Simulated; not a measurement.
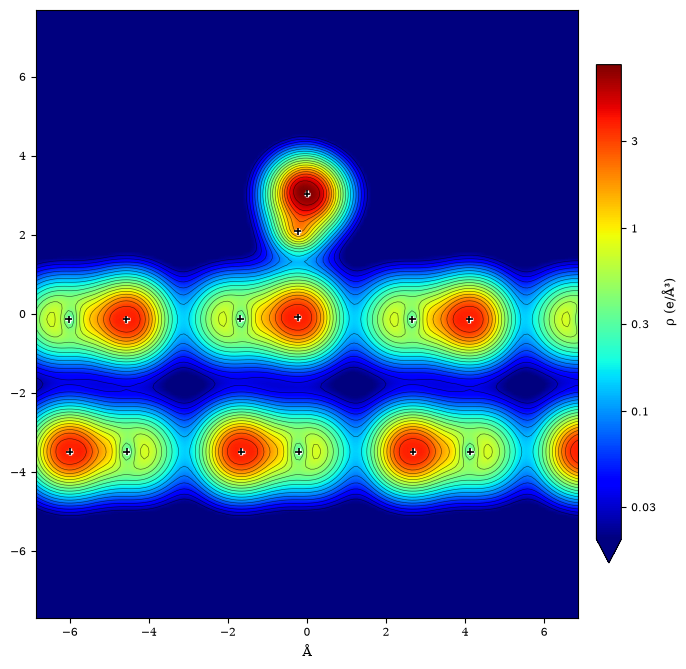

The valence pseudo-density on a plane through atoms (crosses mark nuclei in the plane).

Method: DFT PBE+D3(BJ), scalar-relativistic, plane waves, PAW.

Candidates:
A. BN (slab), a = 7.52 Å, b = 7.52 Å, c = 22.99 Å, α = 90.00°, β = 90.00°, γ = 120.00°. Not relaxed (largest force component 0.4 eV/Å).
B. B9HN9O (slab), a = 7.52 Å, b = 7.52 Å, c = 22.99 Å, α = 90.00°, β = 90.00°, γ = 120.00°. 

Question: Which system is this?

Answer: Candidate B: B9HN9O on the (110) plane of the calculation cell, a cut from vacuum to vacuum, which holds B, N, O and H. O–H (0.98 Å): the density is about 3.8 e/Å³ at the midpoint. B–N (1.45 Å): ρ at the midpoint is about 1.8 e/Å³.

Run times: of two timed runs behind this (PBE+D3(BJ) single point), the shorter took 25 s of wall time and the longer 31 s, on 4 threads of Arm Neoverse V2. Shared hosts; development build.
